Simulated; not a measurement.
```
Sm S
1.0
     0.00000    2.95947    2.95947
     2.95947    0.00000    2.95947
     2.95947    2.95947    0.00000
Sm S
1 1
Cartesian
  2.9595 2.9595 2.9595
  0.0000 0.0000 0.0000
```

Space group Fm-3m; computed pressure about −6 GPa in this cell; the SCF solution may not be the lowest one; no Hubbard U on the f states.

Computed with Kohn-Sham DFT of a periodic cell, PBEsol, spin-orbit coupling, built-in PAW.

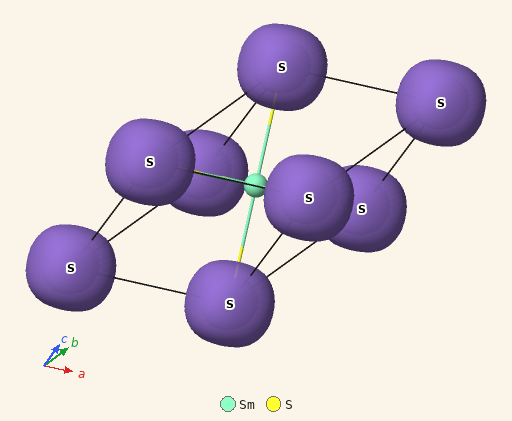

SmS. Isosurface of the ELF at 0.8 (purple), seen at an oblique angle. Core shells and regions of very low density are left out. Sticks mark near contacts.

In a PAW calculation such maps are meaningful between the atoms, not at the nuclei.

### Where are the electrons localised?

The ELF exceeds this value in one region wrapped around S (its valence shell), counted in one cell of 2 atoms. Any copies at cell faces, edges or corners count once. Profiles from the grid: Sm–S (2.96 Å): the ELF peaks at about 0.85 in the valence shell of S, 0.9 Å from its nucleus, and drops to about 0.10 between the two atoms (no shared electron pair shows on this line).

The PBEsol single point with spin-orbit coupling behind this (2 atoms in its input) took 80 s (wall time) on 2 threads of Arm Neoverse V1, with a peak memory of 0.68 GiB. Command: `dft run input.yaml --threads 2 --pin off --max-ram 5120MiB --backend cpu --events-out ev --progress --plain --runs-dir out`. The host was shared, and the program was a development build.
